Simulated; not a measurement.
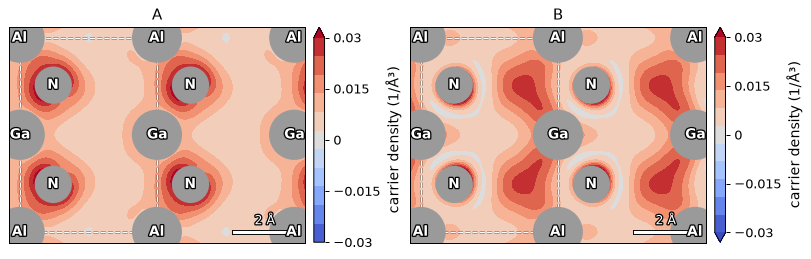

AlGa3N4, doped once with holes and once with electrons (0.2 e in the calculation's cell of 8 atoms, uniform background, atoms fixed). Each panel shows the carrier's density (positive where it sits) on the (11̄0) plane of the conventional cell; grey discs cover the cores. Cores are masked to 0.8 Å (Al), 0.8 Å (Ga) and 0.6 Å (N).

Space group P-43m; the calculation finds a residual pressure of about 5 GPa at this fixed cell. The cell comes from a database of computed structures, not from a measurement.

The calculation used DFT PBE, scalar-relativistic, plane waves, PAW.

Q: Tell the hole from the electron.

A: A is the hole: outside the cores it is densest at the edge of the masked core of N; it divides as N about 75 %, Ga about 25 % and Al little. B is the electron: outside the cores it is densest 1.9 Å from an aluminium nucleus and 1.9 Å from a gallium one; it divides as N about 65 %, Ga about 35 % and Al little. Shares are sums over atomic cells sized by the Bader volumes, which fill under 10 % (Al), 30 % (Ga) and 65 % (N) of the cell, so only an excess over these marks a preference; they are shares of the net change, screening included, and the band-edge orbitals themselves can be more concentrated.

Run times: 42 s (hole) and 43 s (electron), on 2 threads of Intel(R) Xeon(R) Platinum 8488C (Sapphire Rapids) (shared host).
